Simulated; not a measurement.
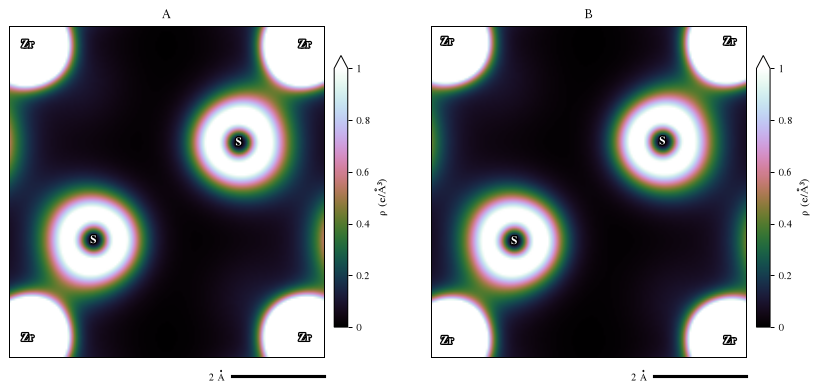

ZrS$_{2}$. The valence electron density of two cells that differ in size, on the (110) plane of each (indices in the axes of the calculation cell), at one length scale and on one colour scale; one has 23.8 and the other 25.2 Å³ an atom.

The calculation used Kohn-Sham DFT of a periodic cell, RPBE, built-in PAW.

Which is the denser cell? Describe the effect of the change.

Answer. Panel A is the smaller cell, by 6 % in volume. From the larger cell to the smaller, the shortest Zr–S contact goes from 2.62 to 2.57 Å, and the density at its midpoint from 0.4 to 0.43 e/Å³; the pressure goes from −2.2 to 2.6 GPa.

Timing: two timed runs behind this (RPBE single point; inputs of 3 atoms) took 1.6 s of wall time each, on 2 threads of Arm Neoverse V2. The hosts were shared with other jobs. The program was a development build.
